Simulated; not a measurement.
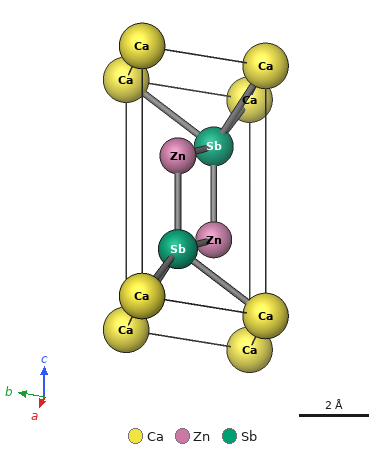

Shown here is a ball-and-stick view of the crystal, taken from a general direction. The frame is the conventional unit cell; atoms at its boundary are shown with their periodic copies.

> Find the formula by counting the atoms in the cell.

CaZn₂Sb₂. The cell holds 1 Ca, 2 Zn, 2 Sb, counting shared atoms by their share.

> State the lattice type.

Primitive hexagonal lattice; the crystal system is trigonal.

> Space group?

P-3m1 (No. 164), with Ca on 1a, Zn on 2d and Sb on 2d.

> Give the prototype.

CaAl₂Si₂ type.

> How far does the bonding extend?

With all bonds counted the structure is a three-dimensional framework. Leaving out the bonds to Ca, what remains is ZnSb layers parallel to (001).

The cell started as a structure as deposited in the Crystallography Open Database. Earlier steps of the study may have refined or changed the cell and positions. It was the input of a calculation with the program.

Timing: a run of the r2SCAN single point behind this (5 atoms in its input) took 1.9 min of wall time on 2 threads of Arm Neoverse V2, with a peak memory of 1.5 GiB. The host was shared, so the time is rough. The program was a development build.
